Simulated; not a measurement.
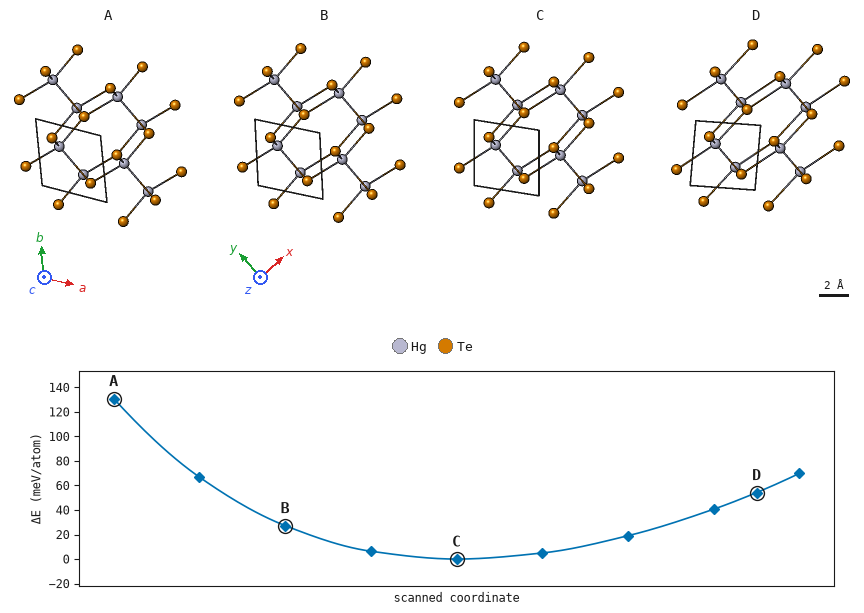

A scan of crystalline HgTe (Cmcm) along one coordinate. x, y and z are the Cartesian axes of the input. The picture is a ball-and-stick view of the cell of the calculation, repeated 2 × 2 × 1 with one cell outlined, seen along the c axis.

Method: DFT PBE, scalar-relativistic, plane waves, PAW. (plane-wave cutoff 420 eV; k-point mesh 10 × 10 × 8; occupations gaussian; smearing width 0.15 eV; no spin polarisation). Energies (free energies at the smearing named) are counted from the relaxed crystal.

### What is being scanned?

The cell is strained along x and oppositely along y, with the atoms kept at their fractional coordinates. In the frames the strain is −0.10 (A), −0.05 (B), 0.00 (C), 0.0875 (D). Of the computed points the lowest is at the strain 0.00, 0.0 meV/atom. The distortion keeps the space group Cmcm. At the strain −0.10 the cell of the drawing goes a 4.572 → 4.666 Å, b 4.572 → 4.666 Å, γ 99.1° → 110.2°.

Time and hardware: 10 of the runs behind this (PBE single point; inputs of 4 atoms) took 9.6 to 17 s of wall time each (median 12 s), on one thread of AMD EPYC 9R45 (Zen 5). The hosts were shared, so the times are rough. The program was a development build.
